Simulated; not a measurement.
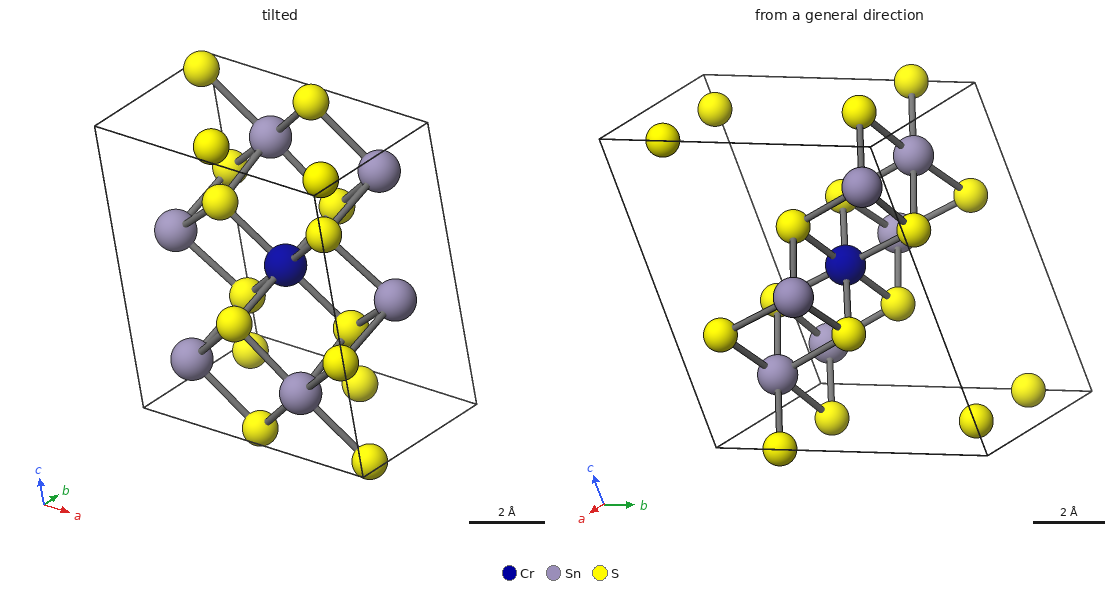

Structure drawing (ball-and-stick), viewed slightly off an axis and from a general direction. Thin lines show the supercell, with boundary atoms drawn in all their periodic places. The host is SnS$_{2}$, in a cell of 18 sites, and the cell carries a charge of -1.

Spot the defect.

Chromium on a tin site (a substitutional impurity). It is bonded to six S in an octahedral arrangement at about 2.4 Å.

Theory: DFT PBE, scalar-relativistic, plane waves, PAW. Numerical settings: E_cut = 420 eV, 3×3×3 k-mesh, Gaussian smearing of 0.01 eV, collinear spins.

Does the cell have a net magnetic moment?

Yes, a net moment of 3.0 μB per cell in this solution.

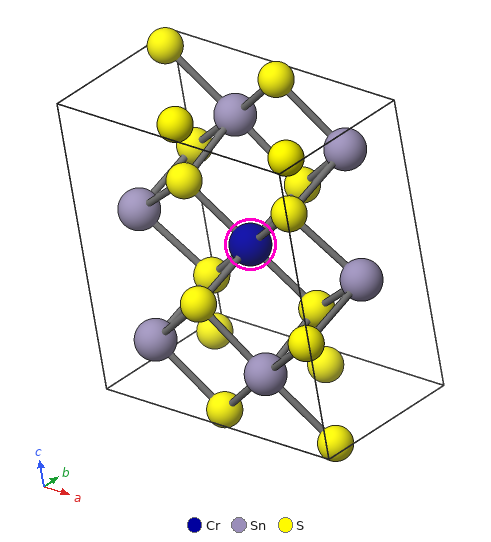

The same cell with a ring at the defect's site.

The atoms were relaxed in the host's cell with the program, DFT PBE, scalar-relativistic, plane waves, PAW.

Timing: the PBE relaxation behind this (18 atoms in its input) took 3.8 min of wall time on 4 threads of Intel Xeon at 2.5 GHz (Skylake/Cascade Lake), with a peak memory of 2 GiB. The machine was shared with other jobs. The program was a development build.
